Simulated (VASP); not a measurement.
SnS, space group Cmcm (No. 63), a = 4.148 Å, b = 11.480 Å, c = 4.177 Å, α = 90.00°, β = 90.00°, γ = 90.00°

```csv
site,Wyckoff,x,y,z
Sn,4c,0.0000,0.8800,0.7500
S,4c,0.0000,0.6510,0.7500
```

Origin: an entry of the Crystallography Open Database, as set up for an electronic-structure calculation.

Question: Describe the coordination of Sn.

Answer: SnS5: a slightly distorted square pyramid (coordination number 5, S = 0.89; next best trigonal bipyramid, S = 10.6). Bonds: 1 × Sn–S 2.63 Å and 4 × Sn–S 2.96 Å. The next neighbour, not counted, lies at 3.46 Å.

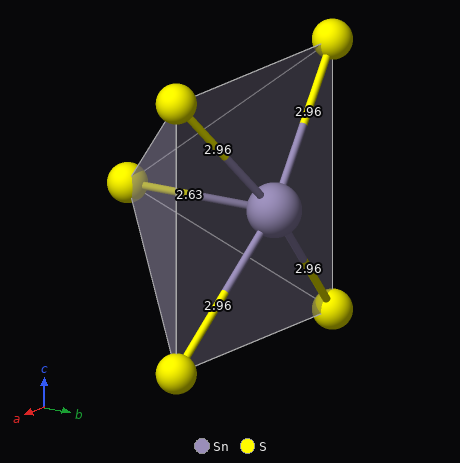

The polyhedron about Sn. Shape measures S are computed against regular polyhedra or, for capped shapes, the nearer of the equal-edge and equal-bond forms.

Cost: the PBE single point behind this (4 atoms in its input) took 5 min on one MPI rank of Intel Xeon Platinum 8375C (Ice Lake). Command: `mpirun -np 1 vasp_std > vasp.out`. The host was shared, so the time is rough.
